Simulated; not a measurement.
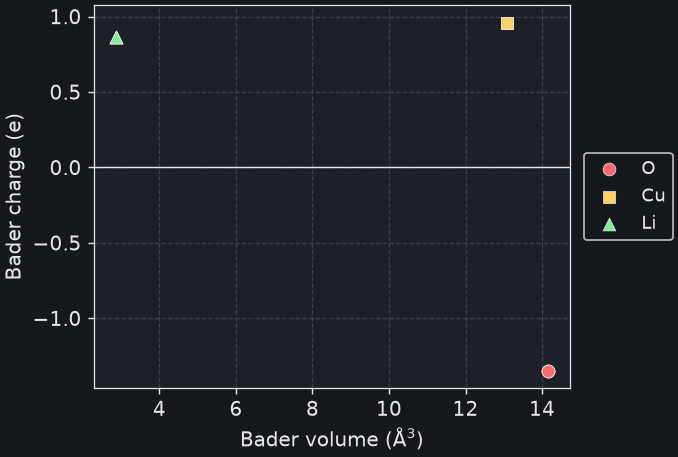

Bader charges of the atoms (positive: electrons lost), against the volumes of their basins.

The material is Li₂CuO₂, space group Immm, 10 atoms in the cell; a = 9.26 Å, b = 4.58 Å, c = 5.17 Å, α = 96.13°, β = 153.69°, γ = 90.00°.

DFT with PBE, PAW plane waves, spin-polarised, 5×4×8 k mesh, Fermi-Dirac smearing of 0.1 eV.

Which way does charge flow, and how much?

The Bader charges are Cu +0.96 e, Li +0.87 e and O −1.35 e. Summed over the cell, Li gives up most (3.5 e) and O takes most (5.4 e).

Which atoms take the most room?

O has the largest basins, 14.2 Å³ on average, and Li the smallest, 2.9 Å³.

The atoms aren't at rest in this cell (largest force 0.4 eV/Å), so the relaxed material can differ. The cell is at 8 GPa in this functional.

The run behind this (10 atoms in its input) took 1.8 min of wall time on 2 threads (processor not recorded). The program was a development build.
